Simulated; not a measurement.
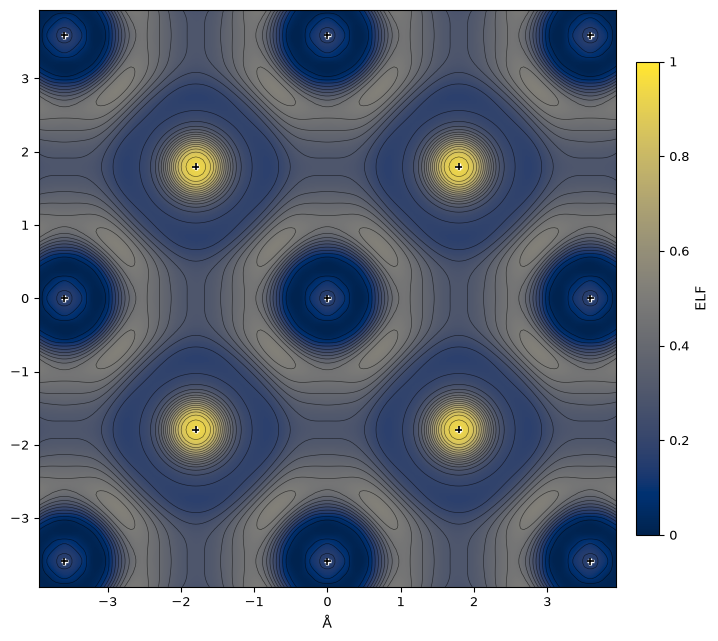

The electron localisation function on a plane through atoms (crosses mark nuclei in the plane).

Method: DFT LDA, scalar-relativistic, plane waves, PAW.

Candidates:
A. AlCu3, a = 3.59 Å, b = 3.59 Å, c = 3.59 Å, α = 90.00°, β = 90.00°, γ = 90.00°. Space group Pm-3m; a cell that goes back to a database of computed crystals (as listed there, or changed since), not necessarily the ambient phase; computed without spin polarisation.
B. ScAl, a = 3.31 Å, b = 3.31 Å, c = 3.31 Å, α = 90.00°, β = 90.00°, γ = 90.00°. Space group Pm-3m; a cell that goes back to a database of computed crystals (as listed there, or changed since), not necessarily the ambient phase.

Which system is this?

Answer. Candidate A: AlCu3 on the (010) plane of the conventional cell, which holds Al and Cu. Al–Cu (2.54 Å): the ELF is about 0.40 at the midpoint.

Time and hardware: of two timed runs behind this (LDA cell relaxation), the shorter took 7.9 s of wall time and the longer 53 s, on one thread of Intel Xeon Platinum 8375C (Ice Lake) or Intel Xeon Platinum 8488C (Sapphire Rapids). Shared hosts; development build.
